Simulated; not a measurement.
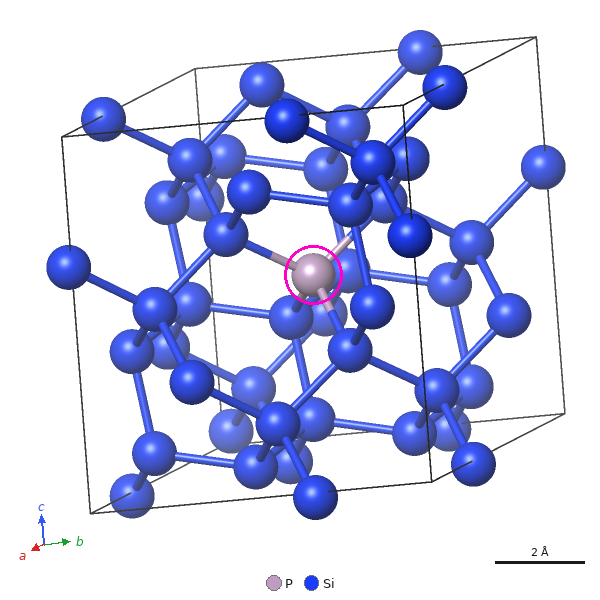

Structure drawing (ball-and-stick), viewed slightly off an axis. Atoms at the boundary of the supercell (the box) are drawn once for each face, edge or corner they touch. The host is Si, in a cell of 36 sites, and the cell carries a charge of -1. A ring marks the defect's site.

> Where does the cell differ from the host, and how?

Phosphorus on a silicon site (a substitutional impurity). It is bonded to four Si in a tetrahedral arrangement at about 2.4 Å.

The atoms were relaxed in the host's cell with DFT PBE, scalar-relativistic, plane waves, PAW.

The PBE relaxation behind this (36 atoms in its input) took 22 s of wall time on 4 threads of virtual AMD Turin (Zen 5), with a peak memory of 1.8 GiB. The machine was shared, so the time is rough. The program was a development build.
